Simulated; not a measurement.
**What a change does: band-structure calculation on HfB2**

System: HfB2 (P6/mmm, 3 atoms in the cell).
Method of run 1: DFT, PBEsol, all-electron LAPW, scalar-relativistic, no spin polarisation.

The structure derives from an entry of the Crystallography Open Database. Its volume is 0.94 times that of the source entry. Text and figures count atoms from 1; the logs count them from 0 in places.

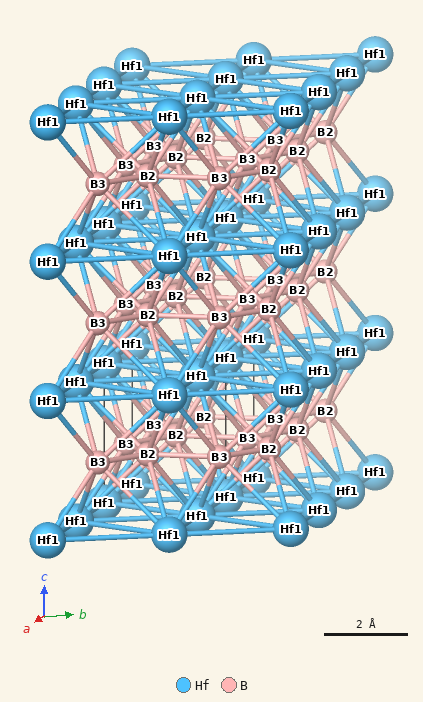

The input geometry (ball-and-stick view of the cell of the calculation, repeated 3 × 2 × 3, seen slightly off an axis; atoms are numbered from 1 in the order of the input). An atom can appear more than once, as a periodic image. Near neighbours in the periodic cell (some may lie outside the picture): Hf has 12 B at 2.46 Å and 6 Hf at 3.08 Å; B has 3 B at 1.78 Å and 6 Hf at 2.46 Å.

### Input, run 1
```yaml
crystal:
  lattice:
    - [3.0759004798, 0.0, 0.0]
    - [-1.53795024, 2.663807955, 0.0]
    - [0.0, 0.0, 3.4089596583]
  atoms:
    - { symbol: Hf, position: [0.0, 0.0, 0.0] }
    - { symbol: B, position: [0.3333333333, 0.6666666667, 0.5] }
    - { symbol: B, position: [0.6666666667, 0.3333333333, 0.5] }
kpoints:
  mp_grid: { grid: [15, 15, 12] }
  band_path:
    path:
      - [0.0, 0.0, 0.0]
      - [0.5, 0.0, 0.0]
      - [0.3333333333, 0.3333333333, 0.0]
      - [0.0, 0.0, 0.0]
      - [0.0, 0.0, 0.5]
      - [0.5, 0.0, 0.5]
      - [0.3333333333, 0.3333333333, 0.5]
      - [0.0, 0.0, 0.5]
      - [0.5, 0.0, 0.5]
    npoints: 5
scf:
  occupations: { method: fermi_dirac, width: 0.03 }
hamiltonian:
  xc: pbesol
  pseudopotentials: { kind: all_electron, lapw: { basis_error: 0.001 } }
output:
  forces: true
  stress: true
  eigenvalues: true
```

Launched with:
```bash
dft run input.yaml --threads 1 --pin off --max-ram 4096MiB --backend cpu --events-out ev --progress --plain --runs-dir out
```

Hardware: 1 thread of Arm Neoverse V1, 24 GiB of memory available, shared host.

### Output, shortened to warnings, some set-up lines, iterations and results (run 1)
```
Basis set: ecut = 299.6771895908196 eV, 339 PW (Γ), exchange–correlation at level 2
Symmetry: 24 space group operations
k-points: 189 of 2700
Initial density: superposition of atomic densities (chi_scale 0.1, normalization cell, long waves kept (reshape's long-wave potential 0.00 eV rms))
[...]
SCF iter   1: F=—  HF=-411477.426447 eV  |F-HF|=—  |Δ(HF+E_count)|=         —  Δρ=8.10e-2  dr2=3.34e0  ethr=6.41e-3  ⟨swp⟩=2.0  Hψ=37666  notcnv=0
SCF iter   2: F=—  HF=-411476.358670 eV  |F-HF|=—  |Δ(HF+E_count)|=    1.07e0  Δρ=4.18e-2  dr2=9.12e-1  ethr=6.41e-3  ⟨swp⟩=2.5  Hψ=17396  notcnv=0
SCF iter   3: F=—  HF=-411476.140931 eV  |F-HF|=—  |Δ(HF+E_count)|=   2.18e-1  Δρ=2.01e-2  dr2=2.15e-1  ethr=1.75e-3  ⟨swp⟩=2.6  Hψ=17463  notcnv=0
SCF iter   4: F=—  HF=-411476.029306 eV  |F-HF|=—  |Δ(HF+E_count)|=         —  Δρ=8.46e-3  dr2=3.36e-2  ethr=4.13e-4  ⟨swp⟩=2.6  Hψ=18478  notcnv=0
SCF iter   5: F=—  HF=-411476.021635 eV  |F-HF|=—  |Δ(HF+E_count)|=   7.67e-3  Δρ=2.49e-3  dr2=2.69e-3  ethr=5.19e-6  ⟨swp⟩=2.0  Hψ=30523  notcnv=0
SCF iter   6: F=—  HF=-411476.021225 eV  |F-HF|=—  |Δ(HF+E_count)|=   4.10e-4  Δρ=7.20e-4  dr2=2.12e-4  ethr=5.18e-6  ⟨swp⟩=2.0  Hψ=17209  notcnv=0
SCF iter   7: F=—  HF=-411476.021213 eV  |F-HF|=—  |Δ(HF+E_count)|=   1.17e-5  Δρ=1.05e-4  dr2=3.41e-6  ethr=4.08e-7  ⟨swp⟩=2.0  Hψ=17207  notcnv=0
SCF iter   8: F=-411476.021212 eV  HF=-411476.021212 eV  |F-HF|=2.13e-8  |Δ(HF+E_count)|=   8.98e-7  Δρ=1.97e-5  dr2=9.71e-8  ethr=6.55e-9  ⟨swp⟩=3.0  Hψ=17797  notcnv=0
SCF 1 converged in 8 iterations: F = -411476.021212 eV  dr2 = 9.71e-8
NSCF: frozen V_eff on 41 k-points
SCF converged after 8 iterations
Free energy (F): -411476.021212 eV
Harris-Foulkes:  -411476.021212 eV  (|F-HF|=2.13e-8)
Internal energy: -411476.020525 eV  (E = F + TS)
E sigma→0 (E₀):  -411476.020868 eV
Entropy (-TS):   -0.000687 eV (-0.229 meV/atom)
Fermi energy:    22.134854 eV
--- Per-component energies (eV) ---
  E_band       = -4305.422009
  E_kinetic    = 457650.315622
  E_xc         = -8511.113125
  E_electrostatic = -860615.223023  (all electrons and nuclei)
  E_smearing   = -0.000687  (= −TS)
  E_closure    = 0.000000  (closes the sum)
  E_atoms      = -411450.748255  (free atoms, spherical and without spin; not in F)
  Σ components = -411476.021212   (vs F -411476.021212, Δ=0.00e0)
  Basis errors (estimates in eV, not in F): energy 4.3e-4 per atom: plane waves 3.9e-4 (2.0e-4 summed), levels above the bands 5.7e-84, relativity 2.2e-8, radial functions 4.8e-5, core shells 9.8e-8; eigenvalues (radial functions only) 4.2e-6; not estimated: angular momenta, meshes, grids; target …
--- Forces (eV/Å), atoms counted from 1 ---
  atom   1  Hf     0.00000000     0.00000000     0.00000000
  atom   2  B      0.00000000    -0.00000000     0.00000000
  atom   3  B      0.00000000     0.00000000     0.00000000
  max |Σ_I F_I| component: 3.70e-17 eV/Å
--- Stress (GPa, compression-positive) ---
       13.974767      -0.000000       0.000000
       -0.000000      13.974767       0.000000
        0.000000       0.000000      10.481021
  P = ⅓ Tr σ = 12.8102 GPa (128.102 kbar)
```

For run 2 the input was changed thus:
```diff
-    - [3.0759004798, 0.0, 0.0]
-    - [-1.53795024, 2.663807955, 0.0]
-    - [0.0, 0.0, 3.4089596583]
+    - [3.1813206298, 0.0, 0.0]
+    - [-1.590660315, 2.755104483, 0.0]
+    - [0.0, 0.0, 3.5257947253]
```

Predict how the results change.

With the same functional and potentials, run 2 lies 7.8 meV per atom higher. The pressure goes from 12.81 to −13.20 GPa. The volume per atom goes from 9.31 to 10.30 Å³. The SCF takes 9 iterations against 8.

### Output, shortened to warnings, some set-up lines, iterations and results (run 2)
```
Basis set: ecut = 279.5351608339123 eV, 339 PW (Γ), exchange–correlation at level 2
Symmetry: 24 space group operations
k-points: 189 of 2700
Initial density: superposition of atomic densities (chi_scale 0.1, normalization cell, long waves kept (reshape's long-wave potential 0.00 eV rms))
[...]
SCF iter   1: F=—  HF=-411477.248854 eV  |F-HF|=—  |Δ(HF+E_count)|=         —  Δρ=7.13e-2  dr2=3.05e0  ethr=5.85e-3  ⟨swp⟩=2.0  Hψ=37476  notcnv=0
SCF iter   2: F=—  HF=-411476.276759 eV  |F-HF|=—  |Δ(HF+E_count)|=   9.72e-1  Δρ=3.64e-2  dr2=8.10e-1  ethr=5.85e-3  ⟨swp⟩=2.6  Hψ=17085  notcnv=0
SCF iter   3: F=—  HF=-411476.089998 eV  |F-HF|=—  |Δ(HF+E_count)|=   1.87e-1  Δρ=1.68e-2  dr2=1.72e-1  ethr=1.56e-3  ⟨swp⟩=2.7  Hψ=17972  notcnv=0
SCF iter   4: F=—  HF=-411476.005326 eV  |F-HF|=—  |Δ(HF+E_count)|=         —  Δρ=7.50e-3  dr2=2.96e-2  ethr=3.31e-4  ⟨swp⟩=2.2  Hψ=18363  notcnv=0  defer=1
SCF iter   5: F=—  HF=-411475.998330 eV  |F-HF|=—  |Δ(HF+E_count)|=   7.00e-3  Δρ=2.59e-3  dr2=3.34e-3  ethr=5.69e-5  ⟨swp⟩=2.0  Hψ=18011  notcnv=0
SCF iter   6: F=—  HF=-411475.997754 eV  |F-HF|=—  |Δ(HF+E_count)|=   5.76e-4  Δρ=7.38e-4  dr2=2.73e-4  ethr=5.25e-7  ⟨swp⟩=2.0  Hψ=29501  notcnv=0
SCF iter   7: F=—  HF=-411475.997736 eV  |F-HF|=—  |Δ(HF+E_count)|=   1.80e-5  Δρ=9.42e-5  dr2=2.95e-6  ethr=5.25e-7  ⟨swp⟩=2.0  Hψ=17212  notcnv=0
SCF iter   8: F=—  HF=-411475.997735 eV  |F-HF|=—  |Δ(HF+E_count)|=   8.96e-7  Δρ=1.96e-5  dr2=1.21e-7  ethr=5.67e-9  ⟨swp⟩=3.0  Hψ=17833  notcnv=0
SCF iter   9: F=-411475.997735 eV  HF=-411475.997735 eV  |F-HF|=1.11e-9  |Δ(HF+E_count)|=   8.67e-9  Δρ=4.67e-6  dr2=6.95e-9  ethr=2.33e-10  ⟨swp⟩=2.0  Hψ=17206  notcnv=0
SCF 1 converged in 9 iterations: F = -411475.997735 eV  dr2 = 6.95e-9
NSCF: frozen V_eff on 41 k-points
SCF converged after 9 iterations
Free energy (F): -411475.997735 eV
Harris-Foulkes:  -411475.997735 eV  (|F-HF|=1.11e-9)
Internal energy: -411475.997004 eV  (E = F + TS)
E sigma→0 (E₀):  -411475.997370 eV
Entropy (-TS):   -0.000731 eV (-0.244 meV/atom)
Fermi energy:    19.991550 eV
--- Per-component energies (eV) ---
  E_band       = -4430.463550
  E_kinetic    = 457635.791507
  E_xc         = -8507.587920
  E_electrostatic = -860604.200592  (all electrons and nuclei)
  E_smearing   = -0.000731  (= −TS)
  E_closure    = 0.000000  (closes the sum)
  E_atoms      = -411450.748255  (free atoms, spherical and without spin; not in F)
  Σ components = -411475.997735   (vs F -411475.997735, Δ=0.00e0)
  Basis errors (estimates in eV, not in F): energy 4.3e-4 per atom: plane waves 3.9e-4 (2.1e-4 summed), levels above the bands 1.7e-73, relativity 1.9e-8, radial functions 4.3e-5, core shells 4.2e-8; eigenvalues (radial functions only) 3.3e-6; not estimated: angular momenta, meshes, grids; target …
--- Forces (eV/Å), atoms counted from 1 ---
  atom   1  Hf    -0.00000000    -0.00000000    -0.00000000
  atom   2  B     -0.00000000    -0.00000000     0.00000000
  atom   3  B      0.00000000     0.00000000    -0.00000000
  max |Σ_I F_I| component: 9.25e-18 eV/Å
--- Stress (GPa, compression-positive) ---
      -13.189896      -0.000000      -0.000000
       -0.000000     -13.189896       0.000000
       -0.000000       0.000000     -13.226812
  P = ⅓ Tr σ = -13.2022 GPa (-132.022 kbar)
```

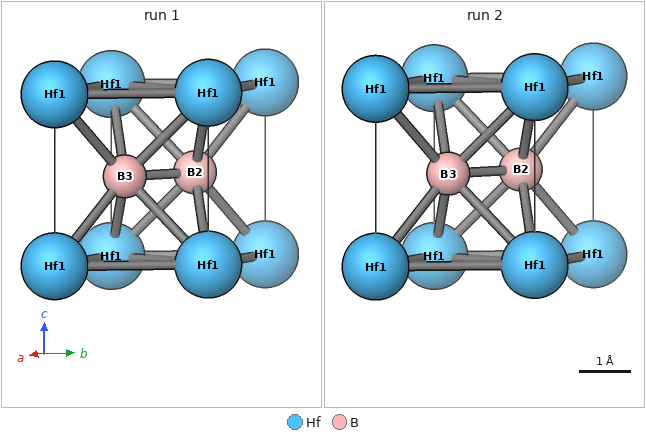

The two input geometries at one scale (ball-and-stick view of the cell of the calculation, seen at an oblique angle). No atom moves by more than 0.005 Å relative to the cell. The volume changes by +10.6 %, with a = b 3.076 → 3.181 Å (+3.4 %), c 3.409 → 3.526 Å (+3.4 %). Among the contacts that change: Hf1–Hf1 3.076 → 3.181 Å, Hf1–B2 2.461 → 2.546 Å, B2–B3 1.776 → 1.837 Å.

### The two runs side by side

| quantity | run 1 | run 2 |
| --- | --- | --- |
| outcome | converged | converged |
| free energy per atom (eV) | −137158.6737 | −137158.6659 |
| pressure (GPa) | 12.81 | −13.20 |
| volume per atom (Å³) | 9.31 | 10.30 |
| largest force (eV/Å) | 0.000 | 0.000 |
| SCF iterations | 8 | 9 |
| irreducible k-points | 189 | 189 |
| plane waves at Γ | 339 | 339 |
| wall time (shared host) | 47 s | 52 s |

For both runs: Spin–orbit coupling is left out, which matters for Hf. For run 1: The cell is under a pressure of 12.8 GPa at this level, so it is not at its volume of zero pressure. For run 2: The cell is under a tension of 13.2 GPa at this level, so it is not at its volume of zero pressure.
